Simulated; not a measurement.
**Si₂W: density, localisation and related maps**

The calculation's input:

```
crystal:
  lattice:
    - [-1.5960361319, 1.5960361319, 3.895142301]
    - [1.5960361319, -1.5960361319, 3.895142301]
    - [1.5960361319, 1.5960361319, -3.895142301]
  atoms:
    - { symbol: Si, position: [0.3344989446, 0.3344989446, 0.0] }
    - { symbol: Si, position: [0.6655010554, 0.6655010554, 0.0] }
    - { symbol: W, position: [0.0, 0.0, 0.0] }
basis:
  ecutwfc: 420
kpoints:
  mp_grid: { grid: [18, 18, 18] }
hamiltonian:
  xc: pbesol
scf:
  occupations: { method: gaussian, width: 0.1 }
output:
  forces: true
  stress: true
  eigenvalues: true
  write_density: true
  write_potential: true
  elf: true
  volumetric_format: npy
relax:
  adjacent_minimum: "off"
  f_tol: 0.008
  max_steps: 50
  cell: { stress_tol: 0.08, p_target: 1.0 }
```

Command:

```sh
dft run input.yaml --threads 1 --pin off --max-ram 2560MiB --backend cpu --events-out ev --progress --plain --runs-dir out
```

Below, planes, directions and counts refer to the conventional cell (a = 3.20 Å, b = 3.20 Å, c = 7.81 Å, α = 90.00°, β = 90.00°, γ = 90.00°).

The fields are those of the run's last geometry, not of the input's.

Space group I4/mmm.

Method: DFT PBEsol, scalar-relativistic, plane waves, PAW.

Core electrons are frozen (PAW), and the valence fields are smoothed inside the atomic spheres.

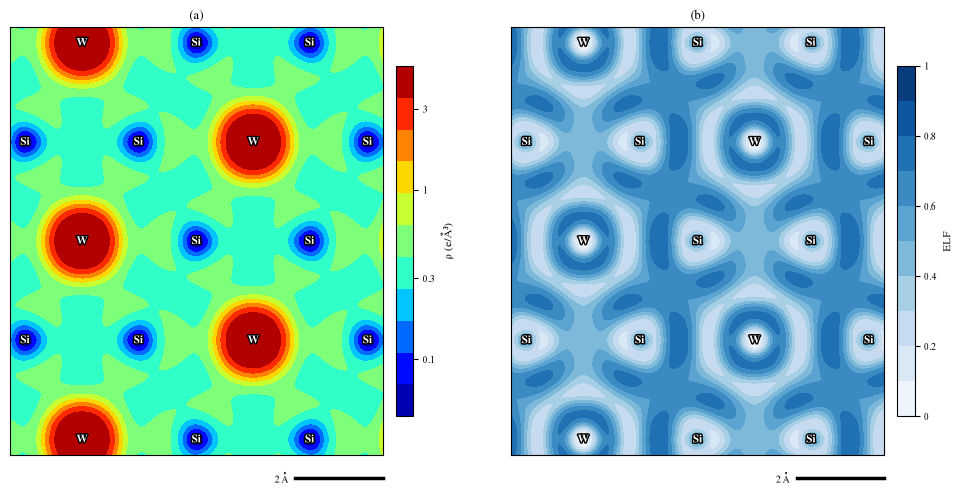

Figure 1. (a) valence electron density; (b) ELF on the (110) plane of the conventional cell.

Q: Interpret the plot.

A: Atoms in the plane: Si and W.
Si–W (2.60 Å): the density is about 0.43 e/Å³ at the midpoint; the ELF peaks at about 0.75 in the valence shell of Si, 0.9 Å from its nucleus, and is about 0.45 at the midpoint.
Between the atoms the lowest density in this plane is 0.32 e/Å³.
The features right at W lie inside the PAW spheres, where the map follows smoothed inner orbitals and isn't to be read closely.

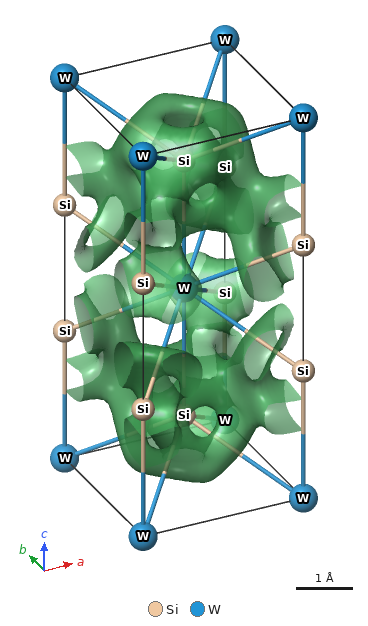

Figure 2. Isosurface of the electron localisation function at 0.55 (green), seen at an oblique angle. Core shells and regions of very low density are left out. Sticks mark near contacts.

Q: Describe the localisation domains.

A: The surface consists of sheets that run through the cell in two directions, counted in one cell of 6 atoms. Regions shared between cells count once.

Q: Does the calculation make it a metal, or give it a gap?

A: It has no gap at the Fermi level at this level of theory.

Cost: the run behind this (3 atoms in its input) took 68 s on one thread of Arm Neoverse V2, with a peak memory of 0.56 GiB. The host was shared with other jobs. The program was a development build.
